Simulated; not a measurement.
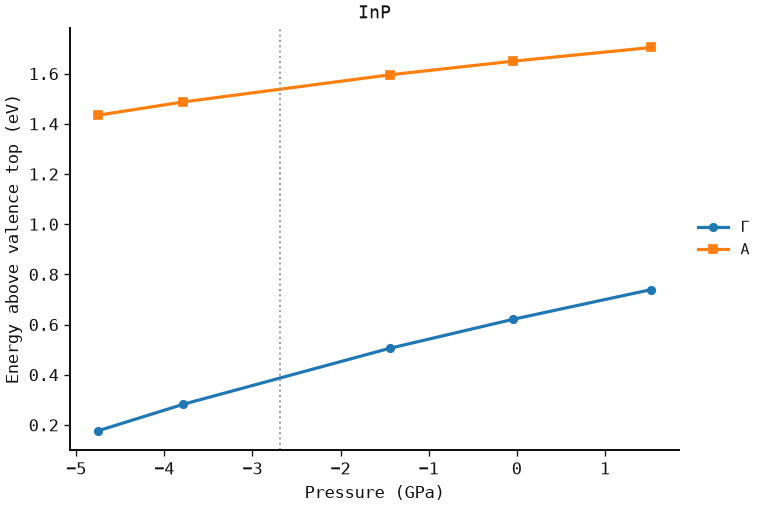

Lowest conduction level at each named k point, counted from the valence-band top at Γ. One run is left out (dotted line).

System: wurtzite InP, space group P6_3mc (No. 186), 4 atoms in the cell. The cell is scaled at fixed shape and fractional positions. At 25.73 Å³/atom, a = 4.168 Å, c = 6.840 Å (hexagonal axes). LDA, built-in PAW, spin-orbit coupling, no magnetisation, 7×7×4 k mesh, 420 eV cutoff, Fermi-Dirac smearing of 0.05 eV.

```csv
pressure,Γ (eV),A (eV),volume (Å³/atom)
−4.8 GPa,0.18,1.43,26.76
−3.8 GPa,0.28,1.49,26.24
−1.4 GPa,0.51,1.60,25.21
0.0 GPa,0.62,1.65,24.70
1.5 GPa,0.74,1.70,24.18
```

### What does the missing run, at −2.7 GPa, give?

Fits through the other points give 0.39 eV at Γ (a parabola) and 1.53 eV at A (a straight line). The run itself gives 0.39 and 1.54 eV, within 0.01 eV of the estimates.

### What are the pressure coefficients?

Straight lines through the points have slopes of +89 at Γ and +43 at A (meV per GPa).

The PAW data sets were made with another functional. LDA, GGA and most meta-GGA functionals understate gaps. The usual form of InP is zincblende.

Time and hardware: 6 timed runs behind this (LDA single point with spin-orbit coupling; inputs of 4 atoms) took 14 to 17 s of wall time each (median 15 s), on 2 threads of Arm Neoverse V1. The hosts were shared with other jobs. The program was a development build.
